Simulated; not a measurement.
**Single-point calculation, with input and output: Ta₂₃SbN₂₄ (part 1 of 2)**

System: Ta₂₃SbN₂₄ (defect cell, 48 atoms in the cell).
Method: DFT PBE, scalar-relativistic, plane waves, PAW, spin-polarised.

The structure derives from an entry of the Crystallography Open Database.

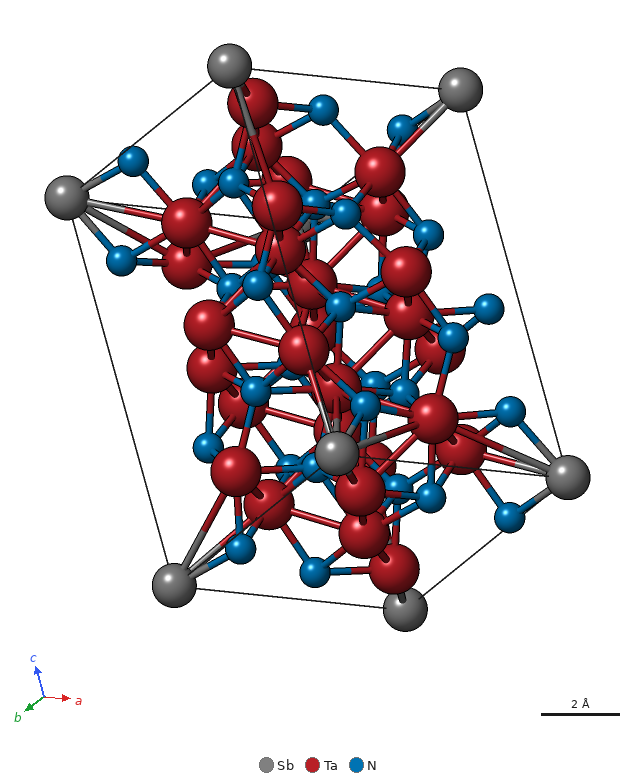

**Figure 1.** The structure (ball-and-stick view of the cell of the calculation, seen at an oblique angle). An atom can appear more than once, as a periodic image.

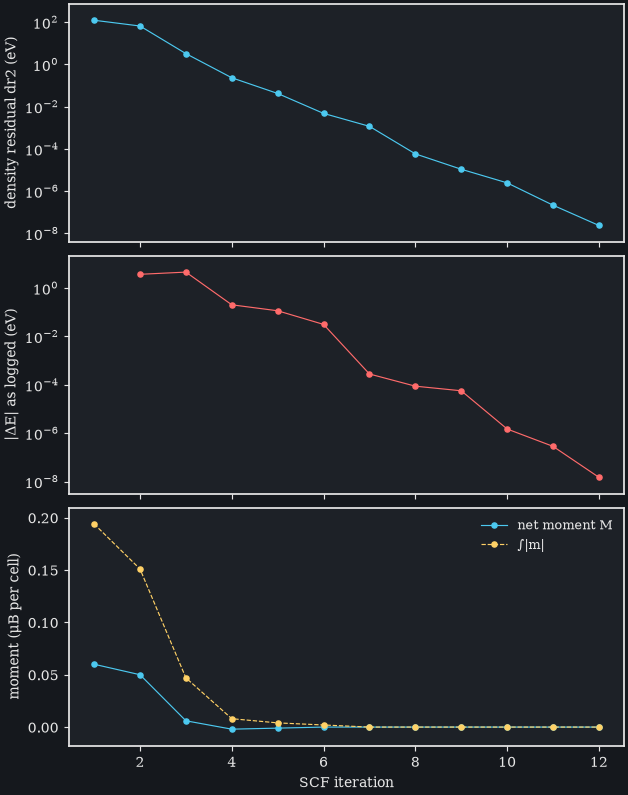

**Figure 2.** Convergence of the self-consistent field: density residual dr2, size of the energy change and magnetic moment against the SCF iteration. The residual falls at every step. The net moment stays at 0.0 μB per cell, and ∫|m| falls to zero.

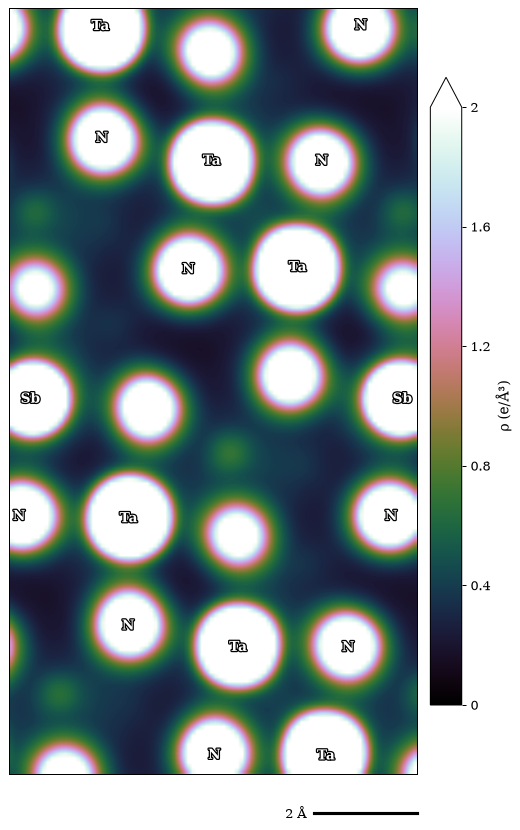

**Figure 3.** Valence electron density on the (101) plane of the calculation cell. Ta–N (2.09 Å): the density is about 0.74 e/Å³ at the midpoint. Ta–N (2.12 Å): ρ at the midpoint is about 0.69 e/Å³. Ta–N (2.14 Å): the density is about 0.63 e/Å³ at the midpoint. Ta–N (2.20 Å): ρ at the midpoint is about 0.56 e/Å³. Away from the nuclei the density in this plane falls to 0.17 e/Å³ at its lowest. The plotted fields are those of the smooth pseudo-waves, so they aren't physical inside the PAW spheres.

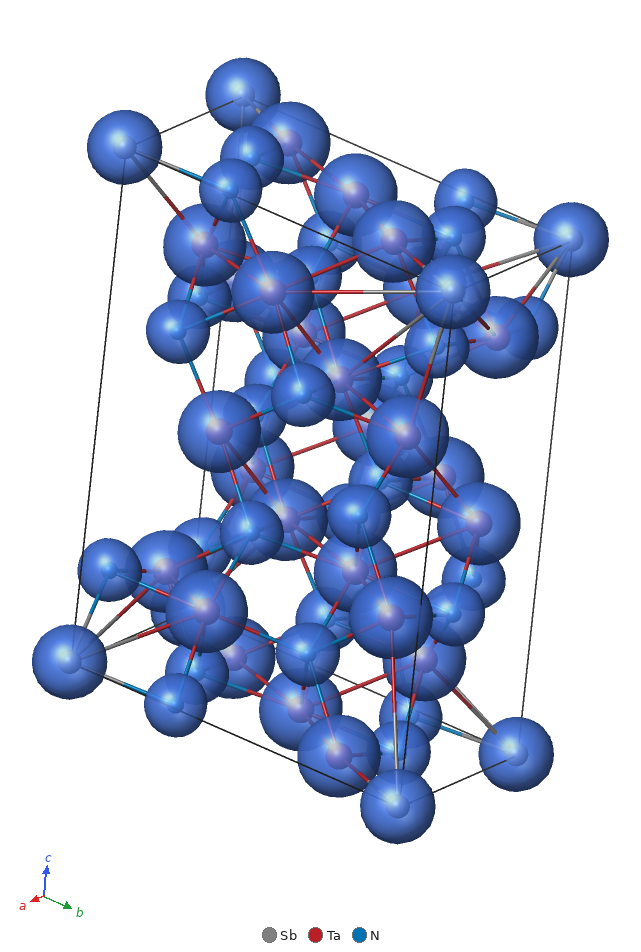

**Figure 4.** Isosurface of the valence pseudo-density at 1.5 e/Å³ (blue), seen slightly off an axis. Sticks mark near contacts. The outline is the calculation cell. At this value the density breaks into separate islands; it holds about 55 % of the electrons treated as valence (semicore included). It is pinched off along the Ta–N (2.08 Å), Sb–N (2.16 Å), Ta–Sb (2.46 Å) and Ta–Ta (2.48 Å) contacts. On the grid the lowest density along these lines, outside the cores, is 0.72 e/Å³ (Ta–N, 2.08 Å), 0.64 e/Å³ (Sb–N, 2.16 Å), 0.63 e/Å³ (Ta–Sb, 2.46 Å) and 0.57 e/Å³ (Ta–Ta, 2.48 Å).

These pictures come from the run below.

**Input**
```yaml
crystal:
  lattice:
    - [-4.572, 2.639645, 4.918]
    - [4.572, -2.639645, 4.918]
    - [4.572, 7.918936, -4.918]
  atoms:
    - { symbol: Sb, position: [-0.0028428085, -0.0051521146, 0.0001465061], spin: 0.2 }
    - { symbol: Ta, position: [0.4790959772, 0.5117661794, 8.02056e-05] }
    - { symbol: Ta, position: [0.3622395133, 0.8177826428, 0.1711915456] }
    - { symbol: Ta, position: [0.8543685226, 0.3305654116, 0.1778563232] }
    - { symbol: Ta, position: [0.644603619, 0.6822709924, 0.3333849184] }
    - { symbol: Ta, position: [0.1484137264, 0.187929249, 0.3425386974] }
    - { symbol: Ta, position: [0.0236502674, 0.4876083194, 0.5009208573] }
    - { symbol: Ta, position: [0.5227651507, -0.0132755974, 0.4991510947] }
    - { symbol: Ta, position: [0.3112517857, 0.348942651, 0.6667028829] }
    - { symbol: Ta, position: [0.8059042604, 0.8454471262, 0.6575456785] }
    - { symbol: Ta, position: [0.6765631654, 0.1528610859, 0.8223116471] }
    - { symbol: Ta, position: [0.1911315715, 0.6466675651, 0.8289633915] }
    - { symbol: Ta, position: [0.262673513, 0.2294658335, 8.62871e-05] }
    - { symbol: Ta, position: [0.7626404599, 0.7308558585, 8.99672e-05] }
    - { symbol: Ta, position: [0.5663926892, 0.1058923245, 0.1633734757] }
    - { symbol: Ta, position: [0.0676377504, 0.60614859, 0.1663231652] }
    - { symbol: Ta, position: [0.9317005507, 0.8953464448, 0.3319377391] }
    - { symbol: Ta, position: [0.4289900266, 0.3943178034, 0.331408276] }
    - { symbol: Ta, position: [0.2374207712, 0.7732688383, 0.5007153907] }
    - { symbol: Ta, position: [0.7367841399, 0.2726275099, 0.4994473857] }
    - { symbol: Ta, position: [0.5998549954, 0.5635140726, 0.6682455056] }
    - { symbol: Ta, position: [0.0976500301, 0.0629809292, 0.6687511057] }
    - { symbol: Ta, position: [0.901381917, 0.4398901272, 0.8338104583] }
    - { symbol: Ta, position: [0.4030732245, 0.9425738296, 0.8367315977] }
    - { symbol: "N", position: [0.2817935482, 0.1061633393, 0.1788324964], spin: 0.2 }
    - { symbol: "N", position: [0.7723410643, 0.6119321396, 0.1659145708] }
    - { symbol: "N", position: [0.6442335507, 0.9790570637, 0.333561869] }
    - { symbol: "N", position: [0.1431813288, 0.4799809848, 0.3347934405] }
    - { symbol: "N", position: [0.9424111239, 0.7750251072, 0.4971788867] }
    - { symbol: "N", position: [0.4453068664, 0.2779419354, 0.5029496238] }
    - { symbol: "N", position: [0.3107399682, 0.6455501704, 0.6665639894] }
    - { symbol: "N", position: [0.8084168097, 0.1452226668, 0.6653132961] }
    - { symbol: "N", position: [0.6064652563, 0.4461073138, 0.8342472729] }
    - { symbol: "N", position: [0.1029853205, 0.9274137486, 0.821340051], spin: 0.2 }
    - { symbol: "N", position: [0.9632459777, 0.3048373993, 5.8333e-05], spin: 0.2 }
    - { symbol: "N", position: [0.4752261072, 0.8087073387, 6.45674e-05] }
    - { symbol: "N", position: [0.3577940118, 0.5224075923, 0.1662802856] }
    - { symbol: "N", position: [0.8585348308, 0.036418845, 0.1755805969], spin: 0.2 }
    - { symbol: "N", position: [0.7239099091, 0.3942940043, 0.3356003144] }
    - { symbol: "N", position: [0.2274259214, 0.8916144742, 0.3346608337] }
    - { symbol: "N", position: [0.0250394883, 0.1896160948, 0.502810714] }
    - { symbol: "N", position: [0.5222744695, 0.6868765061, 0.4973242348] }
    - { symbol: "N", position: [0.38838376, 0.0588031433, 0.6645035055] }
    - { symbol: "N", position: [0.8928603348, 0.5570082715, 0.6654633241] }
    - { symbol: "N", position: [0.6830917156, 0.8609833904, 0.8245599917], spin: 0.2 }
    - { symbol: "N", position: [0.1916063029, 0.3561981198, 0.8338588015] }
    - { symbol: "N", position: [0.078482014, 0.702744056, 8.09519e-05], spin: 0.2 }
    - { symbol: "N", position: [0.5648802556, 0.2257104716, 7.1045e-05] }
magnetization:
  spin_polarized: true
basis:
  ecutwfc: 420
  fft_grid_basis: typed
kpoints:
  mp_grid: { grid: [2, 2, 2] }
hamiltonian:
  xc: pbe
  pseudopotentials: { kind: paw }
scf:
  occupations: { method: gaussian, width: 0.05 }
output:
  forces: true
  stress: false
  eigenvalues: true
  bader: true
  write_density: true
  volumetric_format: npy
  populations: true
```

Command:
```bash
dft run input.yaml --threads 8 --pin off --max-ram 16384MiB --backend cpu --events-out ev --progress --plain --runs-dir out
```

**Log**
```
Engine: dft, x86_64-unknown-linux-gnu
Pseudopotentials: kind: paw
Pseudopotential: Sb, paw, valence charge 15, recommended cutoff 420 eV (normal), Sb.paw
Pseudopotential: Ta, paw, valence charge 13, recommended cutoff 420 eV (normal), Ta.paw
Pseudopotential: N, paw, valence charge 5, recommended cutoff 420 eV (normal), N.paw
Functional definition: PBE
  parameter kappa = 0.804
  parameter beta = 0.06672455060314922
  exchange = pbe_x(kappa = kappa, mu = beta*pi^2/3)
  correlation = pbe_c(beta = beta)
Crystal: 48 atoms, lattice volume = 474.821 Å³
Basis set: ecut = 420 eV, 9315 PW (Γ), exchange–correlation on 100×100×144 points (8 copies of the dense FFT grid, shifted against one another)
Bands: 266, of which v1, the nominal top of the filled ones, is band 217 counted from 1 (216 counted from 0)
Symmetry: 1 space group operations
Space group: P1 (ITA 1), of the structure as read, at distance tolerance 7.8e-5 Å
Magnetic group: BNS 1.1 (UNI 1), of the structure as read, at distance tolerance 7.8e-5 Å
k-points: 8
Non-local potential: Sb, projectors of the file, l = 0: 2, l = 1: 2, l = 2: 2, l = 3: 2
Non-local potential: Ta, projectors of the file, l = 0: 3, l = 1: 2, l = 2: 2, l = 3: 1
Non-local potential: N, projectors of the file, l = 0: 2, l = 1: 2, l = 2: 1
PAW form: soft (Blöchl's): semilocal exchange-correlation on the pseudo side does not see the compensation charge
PAW one-centre angular grid: Sb, 590 points (default); XC on 64 Gauss nodes
PAW one-centre angular grid: Ta, 590 points (default); XC on 64 Gauss nodes
PAW one-centre angular grid: N, 110 points (default); XC on 64 Gauss nodes
Initial density: superposition of atomic densities (chi_scale 0.1, normalization cell, long waves kept (reshape's long-wave potential 0.31 eV rms))
Starting moments: Σ|m| = 1.4 μB on 7 of 48 sites
Initial wavefunctions: pseudopotential atomic-orbital guess
Functional: x = pbe(κ = 0.804, μ = 0.2195149727645171), c = pbe(β = 0.06672455060314922)
SCF iter   1: F=—  HF=-244151.438438 eV  |F-HF|=—  |Δ(HF+E_count)|=         —  Δρ=4.24e-2 (↑4.24e-2 ↓3.87e-2)  dr2=1.23e2  dr2_m=1.07e-1  M=0.060 μB ∫|m|=0.194 μB  β_m=0.30  ethr=3.10e-3  ⟨swp⟩=6.0  Hψ=15616  notcnv=0  defer=310
Mixer restart at iter 1: flushing history
preconditioner: auto → Kerker (q_TF=auto, 2.688 Å⁻¹)  [metal: Δε(μ)=0.023 eV  Ē_g=10.774 eV  σ=0.050 eV  W_gap=0.25  n_scr=154 (ndim 8)  ℏωp=26.9 eV  f_vac=0.000  D(μ)=13.73/eV (n_scr^D=102)]
spin=Collinear: Kerker preconditioning applied to the charge; magnetization (m = ρ↑ − ρ↓) channel mixes plain (no charge-response kernel on spin).
SCF iter   2: F=—  HF=-244147.739681 eV  |F-HF|=—  |Δ(HF+E_count)|=    3.70e0  Δρ=2.95e-2 (↑2.95e-2 ↓2.78e-2)  dr2=6.57e1  dr2_m=5.77e-2  M=0.050 μB ∫|m|=0.151 μB  β_m=0.63  ethr=3.10e-3  ⟨swp⟩=2.2  Hψ=5403  notcnv=0  defer=652
SCF iter   3: F=—  HF=-244152.296499 eV  |F-HF|=—  |Δ(HF+E_count)|=    4.56e0  Δρ=9.04e-3 (↑8.73e-3 ↓9.04e-3)  dr2=3.24e0  dr2_m=7.65e-4  M=0.006 μB ∫|m|=0.047 μB  β_m=0.73  ethr=3.10e-3  ⟨swp⟩=3.6  Hψ=6538  notcnv=0  defer=654
SCF iter   4: F=—  HF=-244152.093742 eV  |F-HF|=—  |Δ(HF+E_count)|=   2.03e-1  Δρ=3.43e-3 (↑3.41e-3 ↓3.43e-3)  dr2=2.33e-1  dr2_m=3.85e-5  M=-0.002 μB ∫|m|=0.008 μB  β_m=0.76  ethr=7.46e-4  ⟨swp⟩=3.8  Hψ=7061  notcnv=0  defer=664
SCF iter   5: F=—  HF=-244152.209029 eV  |F-HF|=—  |Δ(HF+E_count)|=   1.15e-1  Δρ=1.29e-3 (↑1.27e-3 ↓1.29e-3)  dr2=4.21e-2  dr2_m=1.21e-5  M=-0.001 μB ∫|m|=0.004 μB  β_m=0.86  ethr=5.37e-5  ⟨swp⟩=2.0  Hψ=6039  notcnv=0  defer=664
SCF iter   6: F=—  HF=-244152.240392 eV  |F-HF|=—  |Δ(HF+E_count)|=   3.14e-2  Δρ=3.99e-4 (↑3.88e-4 ↓3.99e-4)  dr2=4.79e-3  dr2_m=1.23e-6  M=-0.000 μB ∫|m|=0.002 μB  β_m=0.93  ethr=9.69e-6  ⟨swp⟩=2.0  Hψ=6146  notcnv=0  defer=664
SCF iter   7: F=—  HF=-244152.240672 eV  |F-HF|=—  |Δ(HF+E_count)|=   2.80e-4  Δρ=1.69e-4 (↑1.69e-4 ↓1.67e-4)  dr2=1.17e-3  dr2_m=2.13e-8  M=-0.000 μB ∫|m|=0.000 μB  β_m=0.92  ethr=1.10e-6  ⟨swp⟩=2.0  Hψ=6182  notcnv=0  defer=664
SCF iter   8: F=—  HF=-244152.240760 eV  |F-HF|=—  |Δ(HF+E_count)|=   8.78e-5  Δρ=4.70e-5 (↑4.70e-5 ↓4.69e-5)  dr2=5.82e-5  dr2_m=5.67e-9  M=-0.000 μB ∫|m|=0.000 μB  β_m=0.96  ethr=2.71e-7  ⟨swp⟩=2.0  Hψ=6036  notcnv=0  defer=664
SCF iter   9: F=—  HF=-244152.240703 eV  |F-HF|=—  |Δ(HF+E_count)|=   5.67e-5  Δρ=2.28e-5 (↑2.28e-5 ↓2.27e-5)  dr2=1.09e-5  dr2_m=1.89e-10  M=0.000 μB ∫|m|=0.000 μB  β_m=0.94  ethr=1.34e-8  ⟨swp⟩=2.0  Hψ=6270  notcnv=0  defer=664
SCF iter  10: F=—  HF=-244152.240701 eV  |F-HF|=—  |Δ(HF+E_count)|=   1.49e-6  Δρ=9.28e-6 (↑9.23e-6 ↓9.28e-6)  dr2=2.47e-6  dr2_m=9.40e-11  M=0.000 μB ∫|m|=0.000 μB  β_m=0.89  ethr=2.51e-9  ⟨swp⟩=2.0  Hψ=6168  notcnv=0  defer=664
SCF iter  11: F=—  HF=-244152.240701 eV  |F-HF|=—  |Δ(HF+E_count)|=   2.86e-7  Δρ=2.43e-6 (↑2.43e-6 ↓2.41e-6)  dr2=2.17e-7  dr2_m=9.83e-12  M=0.000 μB ∫|m|=0.000 μB  β_m=0.95  ethr=5.69e-10  ⟨swp⟩=2.0  Hψ=6127  notcnv=0  defer=664
SCF iter  12: F=-244152.240701 eV  HF=-244152.240701 eV  |F-HF|=1.49e-8  |Δ(HF+E_count)|=   1.50e-8  Δρ=9.96e-7 (↑9.84e-7 ↓9.96e-7)  dr2=2.38e-8  dr2_m=8.10e-13  M=0.000 μB ∫|m|=0.000 μB  ethr=2.30e-11  ⟨swp⟩=14.0  Hψ=23118  notcnv=0
SCF 1 converged in 12 iterations: F = -244152.240701 eV  dr2 = 2.38e-8
  greatest PAW one-centre occupation: 0.999 electrons in one spin orbital (limit 2), on the Ta atom at site 15 (counted from 0), in its partial waves of l = 0
WARN: the starting moments were not kept: the SCF closed with an absolute magnetisation of 2.2e-6 μB, where they sum to 1.4 μB in size (7 sites). That is at most 0.1 of that sum. Measured as dr2_m measures the in/out step, that magnetisation stands 1.6e-13 eV from none, at or under the dr2_threshold of 1.0e-7 eV: it is no larger than a step whose dr2_m would equal this threshold. The system may hold no moment; this SCF shows only that its start led to no more than that. To try another start: raise the starting moments (crystal.atoms[].spin, magnetization.per_species, magnetization.initial_magnetization, or on a non-collinear deck that types none of these the spinor_matrix: blocks that start its atoms; where the total moment is fixed, keep their sum and leave initial_magnetization as it is; typed ones take the place of any that the run laid by itself, positive ones on a crystal's lanthanoids without a Hubbard term where scf.initial_density.shell_occupations: [] is typed) or, if the notice of its spin-set hold's release reads "site moments contracting" or "site moments show no strong build", lengthen the hold (scf.mixing.spin_hold: { on: { confirm: 4 } }). Each may lead to a state that holds a moment. A second SCF, from the converged charge density, with the starting moments and any scf.initial_density.shell_occupations laid on it anew, would have followed, and was not run: the deck does not ask for one (magnetization.retry_lost_moments is false, the default). To let it run, set magnetization.retry_lost_moments: true and run the deck again, where that key's refused combinations let it; where memory then withholds it, that run's warning says so.
SCF converged after 12 iterations
Magnetization: 0.0000 μB (217.0000 up, 217.0000 down)
Absolute magnetization: 0.0000 μB (∫|ρ↑−ρ↓|, with the PAW one-centre terms)
Spin contamination: 0.0000 ħ² per cell (⟨S²⟩ above its minimum at these occupations)
Per-site moments (μB) at R_I (Å): [(6.031217836225122e-9, 0.8893762810154127), (-1.6145752053113345e-8, 0.8837666762897989), (-7.400876348907315e-9, 0.8715926942973723), (-3.463339811885551e-9, 0.8603626218161639), (1.4597077472546188e-8, 0.8831375096549645), (-1.5378438543112938e-8, 0.8756812891558845), (-1.7652856017548236e-8, 0.88618663029831), (-1.6318499103251326e-8, 0.8861186727260133), (9.69339000414441e-9, 0.8830725344927192), (-1.0997075750808577e-8, 0.8755742047433209), (7.689381565086008e-9, 0.8604114759506614), (-3.375005380985403e-8, 0.8715878881754778), (-2.073971977508804e-8, 0.8838195977399871), (-1.0438258807963503e-8, 0.8837540899336329), (-6.783478586542514e-12, 0.8707025528265093), (-1.17761723320138e-8, 0.8580924612873011), (-1.7808345625362626e-8, 0.8773570946319775), (-7.000912332892319e-10, 0.8686271548560448), (1.1862877879806505e-8, 0.8736600668350566), (-1.7770128095983776e-8, 0.8736289673771125), (1.81472181683079e-10, 0.8774623064773898), (-1.5483698343784483e-8, 0.868678502420822), (9.11551485033912e-10, 0.8581737691814633), (-1.1570515169483751e-10, 0.8708732038379835), (1.0210848689984629e-7, 0.8686271548560448), (1.463051885764335e-8, 0.8797043682980898), (6.253539975054753e-9, 0.8768869716185816), (1.3779297261707865e-8, 0.8764692739409939), (1.295241108681572e-8, 0.8736600668350566), (-2.6993921372771176e-9, 0.8736289673771125), (3.2734292391830726e-9, 0.876957452503887), (1.038965496693605e-8, 0.8765942773223597), (7.714079811199075e-9, 0.8798345165994208), (1.07037892517521e-7, 0.868678502420822), (1.15270349303805e-7, 0.9016940680145691), (3.0523838748784253e-9, 0.8846755677149986), (1.477965831158229e-8, 0.8715926942973723), (1.31688830288961e-7, 0.8733620271317835), (1.5741995036945802e-8, 0.8603626218161639), (2.062541502528421e-9, 0.8773570946319775), (4.855741459327428e-9, 0.8756812891558845), (-2.238602190410919e-9, 0.8755742047433209), (1.737071813575171e-8, 0.8604114759506614), (1.803700503629587e-9, 0.8774623064773898), (1.4435900979138895e-7, 0.8733671935172412), (1.3973473407383245e-8, 0.8715878881754778), (1.1511536348362443e-7, 0.8580924612873011), (-5.4215172425204224e-9, 0.8806784936197636)]
Free energy (F): -244152.240701 eV
Harris-Foulkes:  -244152.240701 eV  (|F-HF|=1.49e-8)
Internal energy: -244152.224585 eV  (E = F + TS)
E sigma→0 (E₀):  -244152.232643 eV
Entropy (-TS):   -0.016116 eV (-0.336 meV/atom)
Fermi energy:    22.431365 eV
--- Per-component energies (eV) ---
  E_band       = -336.000241
  E_kinetic    = 12101.953367
  E_local      = -14361.526980  (includes V_loc(G=0)·N_el)
  E_nonlocal   = 1857.172666
  E_hartree    = 5223.230918
  E_xc         = -6707.771849
  E_vxc        = -6760.531708  (∫ρ·V_xc dr)
  E_paw        = -200806.662017  (= ΣΔE_a)
  E_vpaw       = -3619.540380  (= ΣTr[D̂ρ^β])
  E_aug_tail   = 0.006421  (compensation charges beyond the density's cutoff)
  E_ewald      = -41458.627110
  E_smearing   = -0.016116  (= −TS)
  E_closure    = 0.000000  (closes the sum)
  Σ components = -244152.240701   (vs F -244152.240701, Δ=0.00e0)
```

Cost: the run behind this (48 atoms in its input) needed 72 s on 8 threads of AMD EPYC 9R45 (Zen 5), with a peak memory of 4.9 GiB. The host was shared with other jobs. The program was a development build.
